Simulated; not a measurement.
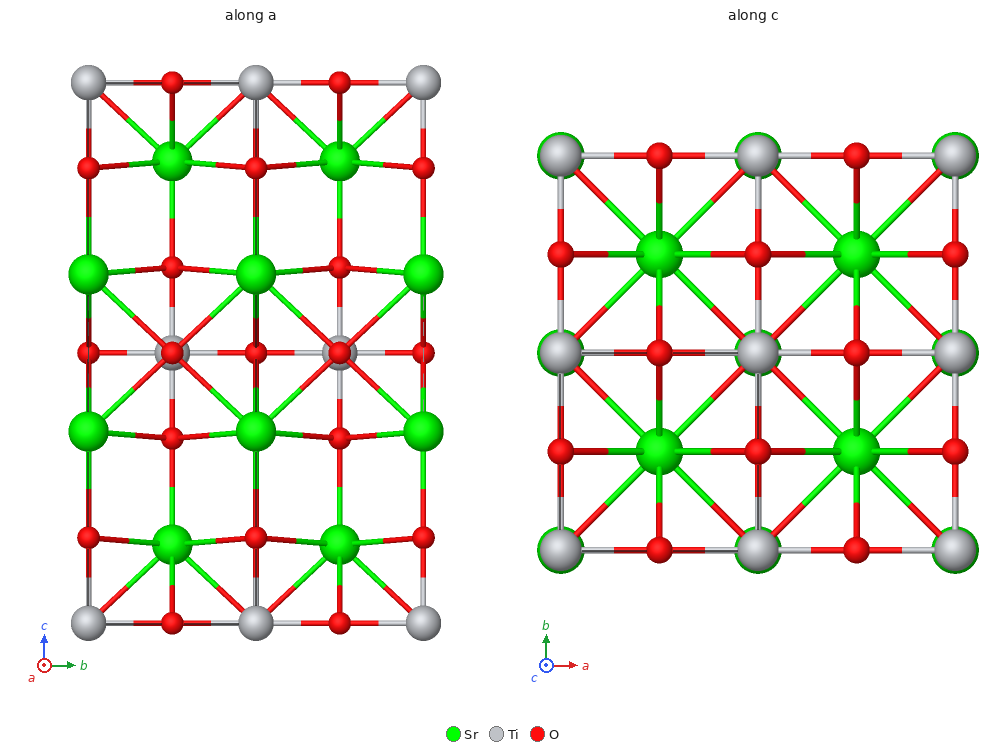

A ball-and-stick rendering, viewed along the a axis and along the c axis. A 2×2×1 array of cells is drawn; the conventional unit cell has the solid edges.

Sr2TiO4, space group I4/mmm (No. 139), a = 3.92 Å, b = 3.92 Å, c = 12.65 Å, α = 90.00°, β = 90.00°, γ = 90.00°.

All computed values are from DFT PBE, scalar-relativistic, plane waves, PAW. Settings: plane waves up to 420 eV, k-points about 0.23 Å⁻¹ apart, Gaussian smearing of 0.02 eV, no spin polarisation.

### Is it conducting or gapped at this level?

A semiconductor at this level, with a gap of 1.99 eV on the k-mesh (the true edges may lie between mesh points, so the gap can be somewhat smaller).

The structure comes from a structure based on an entry of the Crystallography Open Database. The geometry was optimised with DFT PBE, scalar-relativistic, plane waves, PAW.

Cost: the PBE cell relaxation behind this (7 atoms in its input) took 3.5 min on one thread (processor not recorded). The program was a development build.
